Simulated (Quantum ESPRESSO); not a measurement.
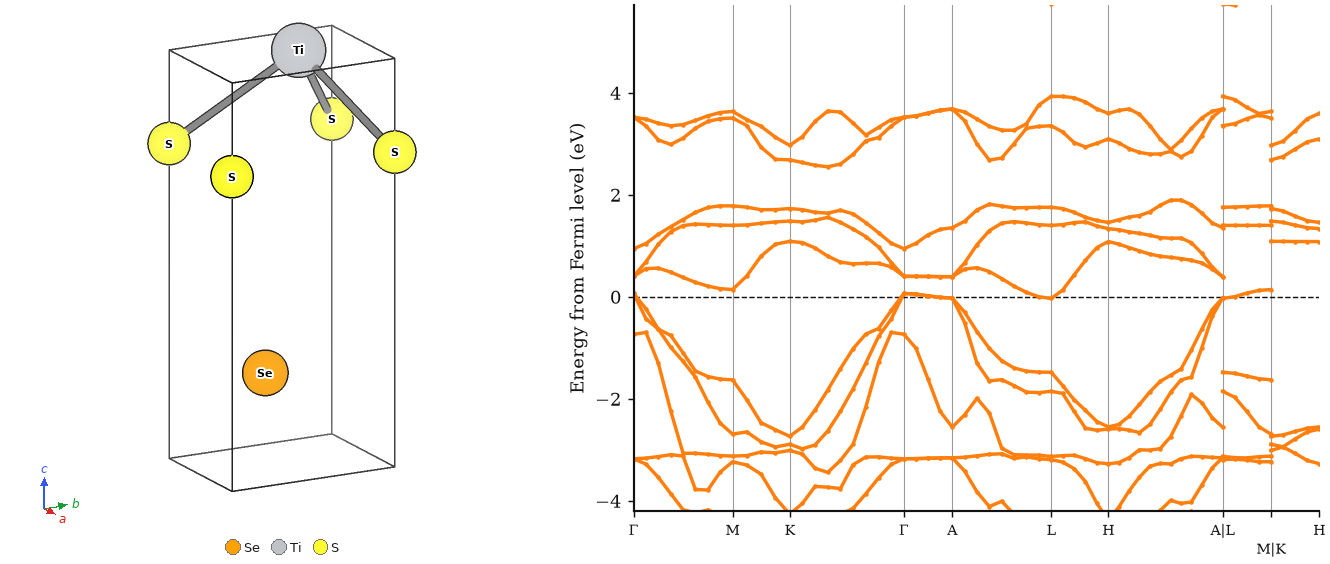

Band structure, beside the structure. Energies are counted from the Fermi level.

Calculation on TiSeS, space group P3m1, 3 atoms in the cell; a = 3.488 Å, c = 6.182 Å (hexagonal axes).

Level of theory: r2SCAN, SG15 PBE 1.2, no spin polarisation, no spin-orbit coupling, 7×7×4 k mesh, 952 eV cutoff, Fermi-Dirac smearing of 0.05 eV; code Quantum ESPRESSO 7.5.

Does this material conduct, going by its bands?

A metal: bands cross the Fermi level along this path.

Which levels at H lie nearest to the Fermi level?

At H the nearest levels lie 2.55 eV below and 1.08 eV above the Fermi level.

The k mesh is coarse. The potentials were made for another functional. Spin-orbit coupling is left out, which matters for Se. The bands overlap only a little at an even electron count, and semilocal functionals can close small gaps, so the real material need not be a metal. The cell comes from a database of computed structures, and whether it is the stable form of this composition wasn't checked. Bands are joined in order of energy, so crossings between the computed points show as kinks or gaps.

Time and hardware: the r2SCAN band structure behind this (3 atoms in its input) took 6.1 min (wall time) on 2 MPI ranks of Intel Xeon Platinum 8259CL (Skylake/Cascade Lake). The host was shared, so the time is rough.
